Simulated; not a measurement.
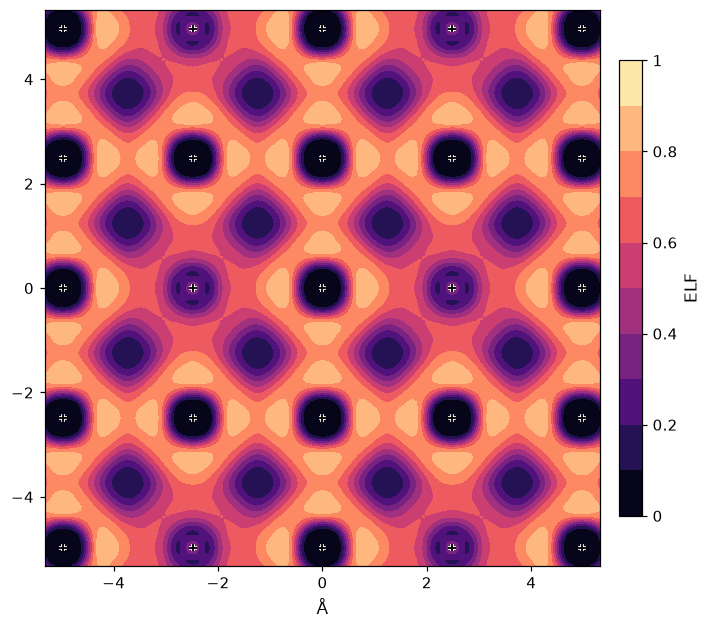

The ELF on a plane through atoms (crosses mark nuclei in the plane).

Computed with an electronic-structure code, DFT PBE+D3(BJ), scalar-relativistic, plane waves, PAW.

Candidates:
A. Al16Au (slab), a = 5.63 Å, b = 5.63 Å, c = 25.90 Å, α = 90.00°, β = 90.00°, γ = 120.00°. Computed without spin polarisation.
B. Al16H (slab), a = 5.63 Å, b = 5.63 Å, c = 25.90 Å, α = 90.00°, β = 90.00°, γ = 120.00°. Computed without spin polarisation.
C. AsP3, a = 4.97 Å, b = 4.97 Å, c = 4.98 Å, α = 90.00°, β = 90.00°, γ = 90.00°. Space group P4/mmm.

Which system is this?

Answer. Candidate C: AsP3 on the (001) plane of the calculation cell, which holds P and As. As–P (2.49 Å): the ELF peaks at about 0.85 between the atoms.

Time and hardware: 3 timed runs behind this (inputs of 8 to 17 atoms) took 44 s to 2 min of wall time each, on 1 to 2 threads of Intel Xeon Platinum 8259CL (Skylake/Cascade Lake). The hosts were shared, and the program was a development build.
